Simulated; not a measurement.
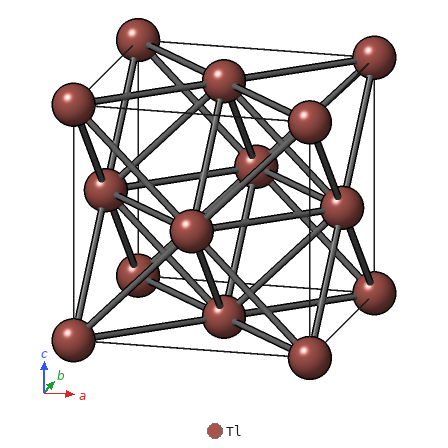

System: Tl, space group Fm-3m (No. 225). The picture shows the conventional cell.

Starting cell:
```
Tl
1.0
     0.00000    2.16500    2.16500
     2.16500    0.00000    2.16500
     2.16500    2.16500    0.00000
Tl
1
Direct
  0.00000 0.00000 0.00000
```

Input of one of the runs behind the figure:
```
crystal:
  lattice:
    - [0.0, 2.165, 2.165]
    - [2.165, 0.0, 2.165]
    - [2.165, 2.165, 0.0]
  atoms:
    - { symbol: Tl, position: [0.0, 0.0, 0.0] }
kpoints:
  mp_grid: { grid: [14, 14, 14] }
  band_path:
    path:
      - [0.0, 0.0, 0.0]
      - [0.5, 0.0, 0.5]
      - [0.625, 0.25, 0.625]
      - [0.375, 0.375, 0.75]
      - [0.0, 0.0, 0.0]
      - [0.5, 0.5, 0.5]
      - [0.5, 0.25, 0.75]
      - [0.5, 0.0, 0.5]
    npoints: 8
scf:
  occupations: { method: fermi_dirac, width: 0.05 }
hamiltonian:
  xc: pbe
  pseudopotentials: { kind: all_electron, lapw: { basis_error: 0.001 } }
output:
  forces: true
  stress: true
  eigenvalues: true
  populations: true
  dos: { projected: true, de: 0.2, e_range: [-14, 8] }
```

Calculation: periodic Kohn-Sham DFT of a crystal at fixed atoms, scaled to the stated factor times the given cell; pressure positive in compression, energy less spherical unpolarised free atoms. Level: PBE, no spin-orbit coupling.

- method: all-electron LAPW
- relativity: scalar
- k mesh: 14×14×14
- occupations: Fermi–Dirac
- smearing width: 0.05 eV
- basis error target: 1 (meV/atom)
- nucleus: Gaussian

V(given) is 20.30 Å³/atom.

What does the calculation give for the energy less free atoms and pressure against V/V(given)? The V/V(given) takes the values 0.941, 0.980, 1.000, 1.020, 1.060.

The energy less free atoms falls from −1.0678 eV/atom at V/V(given) 0.941 to −1.6441 eV/atom at 1.060. The pressure falls from 50.8 GPa at V/V(given) 0.941 to 27.6 GPa at 1.060.

```tsv
V/V(given)	energy less free atoms (eV/atom)	pressure (GPa)
0.941	-1.0678	50.8
0.980	-1.2981	41.6
1.000	-1.3982	37.6
1.020	-1.4886	33.9
1.060	-1.6441	27.6
```

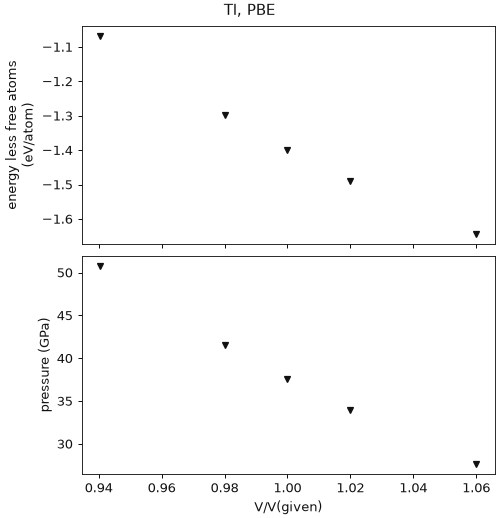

Note: no spin-orbit coupling on heavy atoms; the volumes run don't bracket the minimum of the energy, so any equilibrium value is extrapolated.

Timing: 5 timed runs behind this took 11 s to 20 min of wall time each (median 13 s), on one thread (processor not recorded). The program was a development build.
